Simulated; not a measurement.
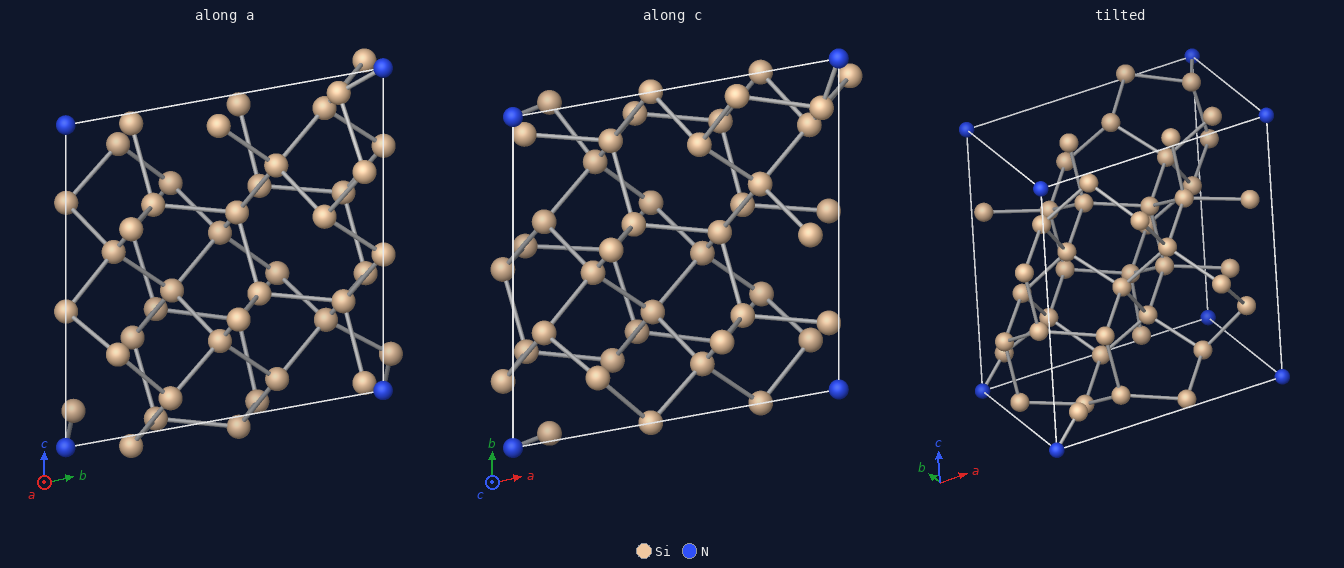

Drawn in the ball-and-stick manner and seen along the a axis, along the c axis and slightly off an axis. Lines trace the edges of the simulation cell.

The stoichiometry is Si36N. Apart from translations it has no symmetry (space group P1). The cell has 37 atoms, namely 36 Si, 1 N. The N atoms are each bonded to two Si in a bent arrangement. The bonds build a three-dimensional framework.

The model was built from a structure listed in the Materials Project, repeated into a supercell with a point defect put in. The atoms were relaxed in a fixed cell with DFT PBE, scalar-relativistic, plane waves, PAW.

The PBE relaxation behind this (37 atoms in its input) took 55 s of wall time on 4 threads of Intel Xeon Platinum 8259CL (Skylake/Cascade Lake), with a peak memory of 1.8 GiB. The host was shared, and the program was a development build.
